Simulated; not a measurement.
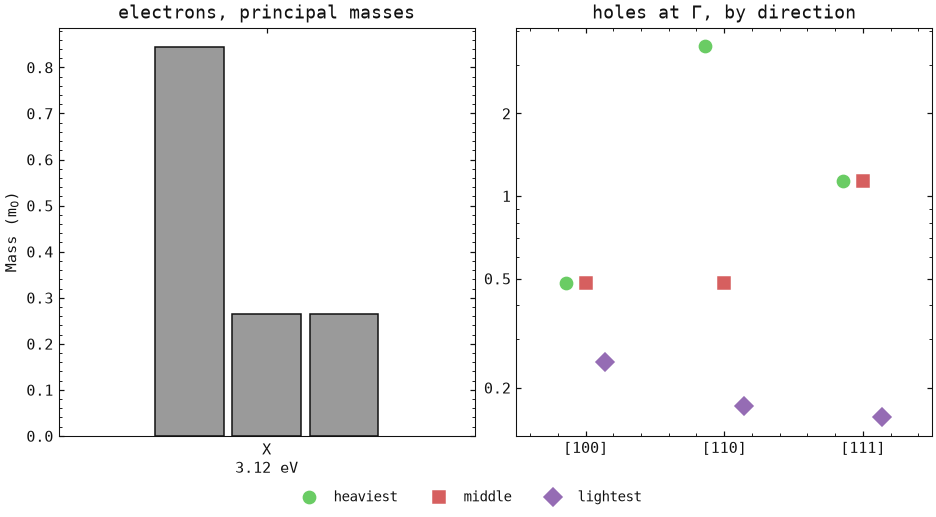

Effective masses at the band extrema of zincblende BeSe, space group F-43m, 2 atoms in the primitive cell, in a cell relaxed beforehand (cubic a = 5.162 Å), in units of the free-electron mass, from finite differences of the levels. Left, the three principal masses of each conduction valley, with its energy above the valence top; right, the masses of the bands that meet at the valence top.

Level of theory: r2SCAN, built-in PAW set, no spin polarisation, no spin-orbit coupling, 8×8×8 k mesh, 500 eV cutoff, fixed occupations.

### What are the masses of the lowest valley?

It lies at X, 3.12 eV above the valence top, with one mass of 0.844 and two of 0.265. Its 3 equivalent valleys give a density-of-states mass N^(2/3) (m1 m2 m3)^(1/3) = 0.812, and averaged over them a conductivity mass 3/(1/m1 + 1/m2 + 1/m3) = 0.344.

### How do the hole masses depend on direction?

Along [100] 0.481, 0.481 and 0.249; along [110] 3.52, 0.481 and 0.172; along [111] 1.13, 1.13 and 0.156.

Spin-orbit coupling is left out, which matters for Se. The PAW data sets were made with another functional. LDA, GGA and most meta-GGA functionals understate gaps. Without spin-orbit coupling the bands that meet at the top aren't the heavy and light holes of experiment. An understated gap makes light masses too light.

The run behind this (2 atoms in its input, 3 SCF iterations) took 3.5 s of wall time on one thread of Intel Xeon Platinum 8488C (Sapphire Rapids), with a peak memory of 0.38 GiB. Command: `dft run input.yaml --threads 1 --pin off --max-ram 3072MiB --backend cpu --events-out ev --progress --plain --runs-dir out`. The host was shared, so the time is rough. The program was a development build.
